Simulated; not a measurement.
## Single-point calculation of BN

System: BN (Fmm2, 2 atoms in the cell).
Method: DFT, LDA, plane waves, PAW, no spin polarisation.

The structure derives from a Materials Project entry. Some settings of this run were made unusual or wrong on purpose.

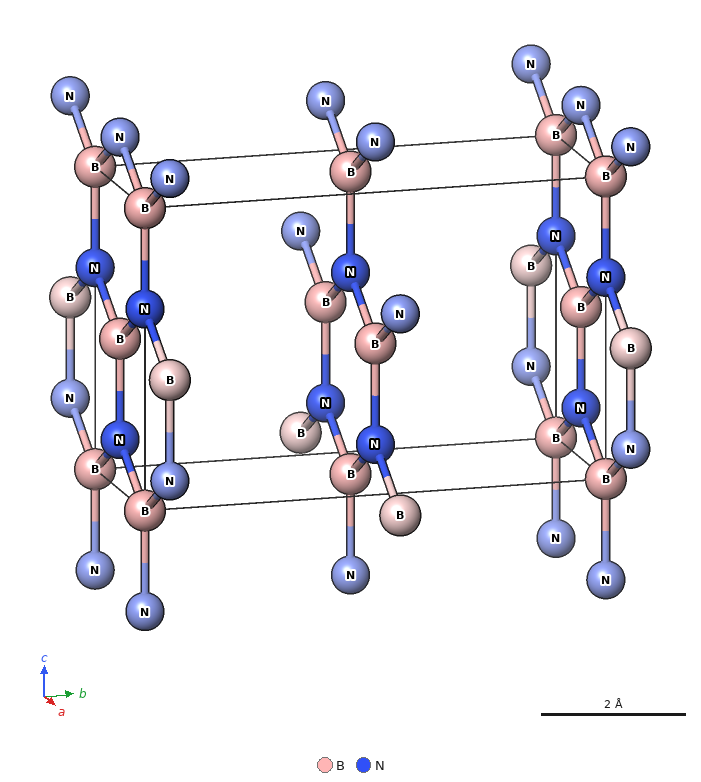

The structure as given in the input (ball-and-stick view of the cell 4 times as large as that of the calculation, set on its symmetry axes, seen slightly off an axis; neighbours outside the cell are drawn fainter). Near neighbours in the crystal (not all of them lie inside the picture): B has 3 N at 1.45 Å; N has 3 B at 1.45 Å.

**Input**
```yaml
crystal:
  lattice:
    - [0.0, 3.3394821895, 2.1688319106]
    - [1.2538424675, 0.0, 2.1688319106]
    - [1.2538424675, 3.3394821895, 0.0]
  atoms:
    - { symbol: B, position: [0.0001068737, 0.0001068737, 0.9998931263] }
    - { symbol: "N", position: [0.6665931163, 0.6665931163, 0.3334068837] }
basis:
  ecutwfc: 420
kpoints:
  mp_grid: { grid: [12, 12, 12] }
hamiltonian:
  xc: lda
scf:
  occupations: { method: gaussian, width: 0.02 }
  mixing: { algorithm: anderson, beta: 0.005, ndim: 1 }
  max_iter: 50
output:
  forces: true
  eigenvalues: true
  stress: true
```

Run on 1 thread of Intel Xeon @ 2.50GHz (Skylake/Cascade Lake), 32 GiB of memory available, shared host.

Launch command:
```bash
dft run input.yaml --threads 1 --pin off --max-ram 2560MiB --backend cpu --events-out ev --progress --plain --runs-dir out
```

**Output**
```
Engine: dft, x86_64-unknown-linux-gnu
Pseudopotentials: kind: paw
Pseudopotential: B, paw, valence charge 3, recommended cutoff 420 eV (normal), B.paw
Pseudopotential: N, paw, valence charge 5, recommended cutoff 420 eV (normal), N.paw
Functional definition: SPW92
  exchange = slater_x
  correlation = pw_c
Crystal: 2 atoms, lattice volume = 18.163 Å³
Basis set: ecut = 420 eV, 353 PW (Γ)
Bands: 8, of which v1, the nominal top of the filled ones, is band 4 counted from 1 (3 counted from 0)
Symmetry: 4 space group operations
Space group: Fmm2 (ITA 42), of the structure as read, at distance tolerance 2.6e-5 Å
k-points: 280 of 1728 (time reversal used)
Non-local potential: B, projectors of the file, l = 0: 2, l = 1: 2, l = 2: 1
Non-local potential: N, projectors of the file, l = 0: 2, l = 1: 2, l = 2: 1
PAW form: soft (Blöchl's): semilocal exchange-correlation on the pseudo side does not see the compensation charge
PAW frozen core: B, regenerated for the run's functional, and the local potential with it (the file was generated under x = pbe(κ = 0.804, μ = 0.2195149727645171), c = pbe(β = 0.06672455060314922))
PAW frozen core: N, regenerated for the run's functional, and the local potential with it (the file was generated under x = pbe(κ = 0.804, μ = 0.2195149727645171), c = pbe(β = 0.06672455060314922))
PAW one-centre angular grid: B, 110 points (default); XC on 64 Gauss nodes
PAW one-centre angular grid: N, 110 points (default); XC on 64 Gauss nodes
Initial density: superposition of atomic densities (neutral atoms: chi_scale 0, normalization atom), corrected by the library's trained network
Initial wavefunctions: pseudopotential atomic-orbital guess
Functional: x = slater, c = lda
SCF iter   1: F=—  HF=-526.340175 eV  |F-HF|=—  |Δ(HF+E_count)|=         —  Δρ=9.00e-3  dr2=1.34e-2  ethr=1.77e-3  ⟨swp⟩=4.8  Hψ=15005  notcnv=0
preconditioner: auto → none  [insulator: Δε(μ)=3.355 eV  Ē_g=18.268 eV  σ=0.020 eV  W_gap=1.00  n_scr=2 (ndim 1)  ℏωp=24.6 eV  f_vac=0.006  D(μ)=0.00/eV (n_scr^D=0)  ε∞_Penn≈2.8]
SCF iter   2: F=—  HF=-526.340413 eV  |F-HF|=—  |Δ(HF+E_count)|=   2.37e-4  Δρ=8.90e-3  dr2=1.30e-2  ethr=1.68e-4  ⟨swp⟩=1.0  Hψ=4480  notcnv=0
SCF iter   3: F=—  HF=-526.340335 eV  |F-HF|=—  |Δ(HF+E_count)|=   7.75e-5  Δρ=8.80e-3  dr2=1.27e-2  ethr=1.63e-4  ⟨swp⟩=1.0  Hψ=2240  notcnv=0
SCF iter   4: F=—  HF=-526.340250 eV  |F-HF|=—  |Δ(HF+E_count)|=   8.49e-5  Δρ=8.71e-3  dr2=1.24e-2  ethr=1.59e-4  ⟨swp⟩=1.0  Hψ=2240  notcnv=0
SCF iter   5: F=—  HF=-526.340167 eV  |F-HF|=—  |Δ(HF+E_count)|=   8.31e-5  Δρ=8.61e-3  dr2=1.21e-2  ethr=1.55e-4  ⟨swp⟩=1.0  Hψ=2240  notcnv=0
SCF iter   6: F=—  HF=-526.340086 eV  |F-HF|=—  |Δ(HF+E_count)|=   8.09e-5  Δρ=8.52e-3  dr2=1.19e-2  ethr=1.52e-4  ⟨swp⟩=1.0  Hψ=2240  notcnv=0
SCF iter   7: F=—  HF=-526.340007 eV  |F-HF|=—  |Δ(HF+E_count)|=   7.91e-5  Δρ=8.43e-3  dr2=1.16e-2  ethr=1.48e-4  ⟨swp⟩=1.0  Hψ=2240  notcnv=0
SCF iter   8: F=—  HF=-526.339930 eV  |F-HF|=—  |Δ(HF+E_count)|=   7.71e-5  Δρ=8.34e-3  dr2=1.13e-2  ethr=1.45e-4  ⟨swp⟩=1.0  Hψ=2240  notcnv=0
SCF iter   9: F=—  HF=-526.339855 eV  |F-HF|=—  |Δ(HF+E_count)|=   7.51e-5  Δρ=8.25e-3  dr2=1.11e-2  ethr=1.42e-4  ⟨swp⟩=1.0  Hψ=2240  notcnv=0
SCF iter  10: F=—  HF=-526.339782 eV  |F-HF|=—  |Δ(HF+E_count)|=   7.32e-5  Δρ=8.16e-3  dr2=1.08e-2  ethr=1.38e-4  ⟨swp⟩=1.0  Hψ=2240  notcnv=0
SCF iter  11: F=—  HF=-526.339710 eV  |F-HF|=—  |Δ(HF+E_count)|=   7.13e-5  Δρ=8.07e-3  dr2=1.06e-2  ethr=1.35e-4  ⟨swp⟩=1.0  Hψ=2240  notcnv=0
SCF iter  12: F=—  HF=-526.339641 eV  |F-HF|=—  |Δ(HF+E_count)|=   6.96e-5  Δρ=7.98e-3  dr2=1.03e-2  ethr=1.32e-4  ⟨swp⟩=1.0  Hψ=2240  notcnv=0
SCF iter  13: F=—  HF=-526.339573 eV  |F-HF|=—  |Δ(HF+E_count)|=   6.79e-5  Δρ=7.90e-3  dr2=1.01e-2  ethr=1.29e-4  ⟨swp⟩=1.0  Hψ=2240  notcnv=0
SCF iter  14: F=—  HF=-526.339507 eV  |F-HF|=—  |Δ(HF+E_count)|=   6.60e-5  Δρ=7.82e-3  dr2=9.86e-3  ethr=1.26e-4  ⟨swp⟩=1.0  Hψ=2240  notcnv=0
SCF iter  15: F=—  HF=-526.339443 eV  |F-HF|=—  |Δ(HF+E_count)|=   6.44e-5  Δρ=7.73e-3  dr2=9.63e-3  ethr=1.23e-4  ⟨swp⟩=1.0  Hψ=2240  notcnv=0
SCF iter  16: F=—  HF=-526.339380 eV  |F-HF|=—  |Δ(HF+E_count)|=   6.27e-5  Δρ=7.65e-3  dr2=9.42e-3  ethr=1.20e-4  ⟨swp⟩=1.0  Hψ=2240  notcnv=0
SCF iter  17: F=—  HF=-526.339319 eV  |F-HF|=—  |Δ(HF+E_count)|=   6.12e-5  Δρ=7.57e-3  dr2=9.20e-3  ethr=1.18e-4  ⟨swp⟩=1.0  Hψ=2240  notcnv=0
SCF iter  18: F=—  HF=-526.339259 eV  |F-HF|=—  |Δ(HF+E_count)|=   5.95e-5  Δρ=7.49e-3  dr2=9.00e-3  ethr=1.15e-4  ⟨swp⟩=1.0  Hψ=2240  notcnv=0
SCF iter  19: F=—  HF=-526.339201 eV  |F-HF|=—  |Δ(HF+E_count)|=   5.79e-5  Δρ=7.41e-3  dr2=8.79e-3  ethr=1.12e-4  ⟨swp⟩=1.0  Hψ=2240  notcnv=0
SCF iter  20: F=—  HF=-526.339145 eV  |F-HF|=—  |Δ(HF+E_count)|=   5.66e-5  Δρ=7.34e-3  dr2=8.59e-3  ethr=1.10e-4  ⟨swp⟩=1.0  Hψ=2240  notcnv=0
SCF iter  21: F=—  HF=-526.339089 eV  |F-HF|=—  |Δ(HF+E_count)|=   5.53e-5  Δρ=7.26e-3  dr2=8.40e-3  ethr=1.07e-4  ⟨swp⟩=1.0  Hψ=2240  notcnv=0
SCF iter  22: F=—  HF=-526.339036 eV  |F-HF|=—  |Δ(HF+E_count)|=   5.38e-5  Δρ=7.19e-3  dr2=8.21e-3  ethr=1.05e-4  ⟨swp⟩=1.0  Hψ=2240  notcnv=0
SCF iter  23: F=—  HF=-526.338983 eV  |F-HF|=—  |Δ(HF+E_count)|=   5.25e-5  Δρ=7.11e-3  dr2=8.03e-3  ethr=1.03e-4  ⟨swp⟩=1.0  Hψ=2240  notcnv=0
SCF iter  24: F=—  HF=-526.338932 eV  |F-HF|=—  |Δ(HF+E_count)|=   5.12e-5  Δρ=7.04e-3  dr2=7.85e-3  ethr=1.00e-4  ⟨swp⟩=1.0  Hψ=2240  notcnv=0
SCF iter  25: F=—  HF=-526.338882 eV  |F-HF|=—  |Δ(HF+E_count)|=   4.99e-5  Δρ=6.97e-3  dr2=7.68e-3  ethr=9.81e-5  ⟨swp⟩=1.0  Hψ=2240  notcnv=0
SCF iter  26: F=—  HF=-526.338833 eV  |F-HF|=—  |Δ(HF+E_count)|=   4.88e-5  Δρ=6.90e-3  dr2=7.51e-3  ethr=9.60e-5  ⟨swp⟩=1.0  Hψ=2240  notcnv=0
SCF iter  27: F=—  HF=-526.338786 eV  |F-HF|=—  |Δ(HF+E_count)|=   4.75e-5  Δρ=6.83e-3  dr2=7.34e-3  ethr=9.38e-5  ⟨swp⟩=1.0  Hψ=2240  notcnv=0
SCF iter  28: F=—  HF=-526.338739 eV  |F-HF|=—  |Δ(HF+E_count)|=   4.62e-5  Δρ=6.76e-3  dr2=7.18e-3  ethr=9.17e-5  ⟨swp⟩=1.0  Hψ=2240  notcnv=0
SCF iter  29: F=—  HF=-526.338694 eV  |F-HF|=—  |Δ(HF+E_count)|=   4.52e-5  Δρ=6.69e-3  dr2=7.02e-3  ethr=8.97e-5  ⟨swp⟩=1.0  Hψ=2240  notcnv=0
SCF iter  30: F=—  HF=-526.338650 eV  |F-HF|=—  |Δ(HF+E_count)|=   4.43e-5  Δρ=6.63e-3  dr2=6.86e-3  ethr=8.77e-5  ⟨swp⟩=1.0  Hψ=2240  notcnv=0
SCF iter  31: F=—  HF=-526.338605 eV  |F-HF|=—  |Δ(HF+E_count)|=   4.47e-5  Δρ=6.56e-3  dr2=6.71e-3  ethr=1.25e-5  ⟨swp⟩=1.0  Hψ=5600  notcnv=0
Mixer restart at iter 31: flushing history
iteration 31: the SCF's residuals had fallen too slowly under its mixing. It goes on by minimising its free energy, and can end on another state than longer mixing would; under `scf.algorithm: density_mixing` no SCF does so, but by `scf.convergence.dm_fallback`
SCF iter  32: F=—  HF=-526.336906 eV  |F-HF|=—  |Δ(HF+E_count)|=   1.70e-3  Δρ=1.93e-3  dr2=4.93e-4  ethr=1.25e-5  ⟨swp⟩=2.4  Hψ=25986  notcnv=0
SCF iter  33: F=—  HF=-526.336750 eV  |F-HF|=—  |Δ(HF+E_count)|=   1.56e-4  Δρ=1.04e-4  dr2=5.78e-7  ethr=6.17e-6  ⟨swp⟩=2.6  Hψ=12944  notcnv=0
SCF iter  34: F=-526.336749 eV  HF=-526.336749 eV  |F-HF|=3.61e-10  |Δ(HF+E_count)|=   2.30e-7  Δρ=2.36e-6  dr2=6.14e-10  ethr=1.25e-9  ⟨swp⟩=3.0  Hψ=7700  notcnv=0
SCF iter  35: F=-526.336749 eV  HF=-526.336749 eV  |F-HF|=3.60e-10  |Δ(HF+E_count)|=    0.00e0  Δρ=2.35e-6  dr2=6.13e-10  ethr=7.68e-12  ⟨swp⟩=1.7  Hψ=7934  notcnv=0
SCF 1 converged in 35 iterations: F = -526.336749 eV  dr2 = 6.13e-10
  greatest PAW one-centre occupation: 0.790 electrons in one spin orbital (limit 2), on the N atom at site 1 (counted from 0), in its partial waves of l = 0
```

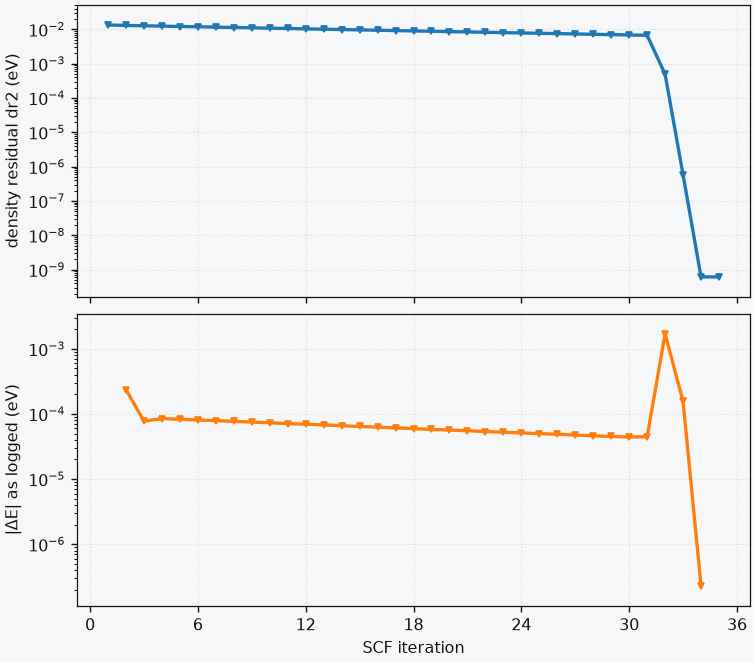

Convergence of the self-consistent field: density residual dr2 and size of the energy change against the SCF iteration. The residual lingers near 9 × 10⁻³ from about step 1 to 31 before it falls again.

```
SCF converged after 35 iterations
Free energy (F): -526.336749 eV
Harris-Foulkes:  -526.336749 eV  (|F-HF|=3.60e-10)
Internal energy: -526.336749 eV  (E = F + TS)
E sigma→0 (E₀):  -526.336749 eV
Fermi energy:    6.236019 eV
--- Per-component energies (eV) ---
  E_band       = -21.403169
  E_kinetic    = 182.659009
  E_local      = -349.935123  (includes V_loc(G=0)·N_el)
  E_nonlocal   = 59.803133
  E_hartree    = 111.914795
  E_xc         = -90.960643
  E_vxc        = -113.423066  (∫ρ·V_xc dr)
  E_paw        = -191.713480  (= ΣΔE_a)
  E_vpaw       = -24.336675  (= ΣTr[D̂ρ^β])
  E_aug_tail   = 0.000096  (compensation charges beyond the density's cutoff)
  E_ewald      = -248.230413
  E_core_change = 0.125878  (= ΣΔE_core)
  E_smearing   = -0.000000  (= −TS)
  E_closure    = 0.000000  (closes the sum)
  Σ components = -526.336749   (vs F -526.336749, Δ=0.00e0)
--- Forces (eV/Å), atoms counted from 1 ---
  atom   1  B      0.00000000     0.00000000     0.00153563
  atom   2  N      0.00000000    -0.00000000    -0.00153761
  max |Σ_I F_I| component: 1.98e-6 eV/Å
--- Stress (GPa, compression-positive) ---
       -7.625223       0.000000      -0.000000
        0.000000      -0.455117      -0.000000
       -0.000000      -0.000000      -7.619398
  P = ⅓ Tr σ = -5.2332 GPa (-52.332 kbar)
--- Band table (eV; the first three rows and the last of 280) ---
  k-point 0: bands = ["-13.1875", "0.2406", "3.0615", "3.0663", "9.2771", "15.8574", "15.9581", "17.3213"]
  k-point 1: bands = ["-13.0472", "0.3605", "2.5135", "2.8047", "9.6017", "15.8499", "16.4720", "16.8317"]
  k-point 2: bands = ["-12.6342", "0.7087", "1.1422", "2.1751", "10.4527", "15.5080", "15.7146", "18.0609"]
  k-point 279: bands = ["-10.0049", "-4.5764", "0.2711", "4.1251", "10.3810", "13.8112", "16.4344", "18.2188"]
```

**What the run reported**

- outcome: converged
- space group (tolerance 0.01 Å): Fmm2 (42)
- electrons treated: 8
- free energy: −526.3367 eV
- Fermi energy: 6.236 eV
- gap on the k-point mesh: 3.47 eV
- pressure: −5.23 GPa
- largest force (length of the vector): 0.002 eV/Å
- wall time: 20 s
- peak memory: 0.44 GiB

A setting was made wrong on purpose: mixing far too weak (`scf.mixing`). It hardly changed the energy here: the run converged to that of the sound run within 1 meV per atom.
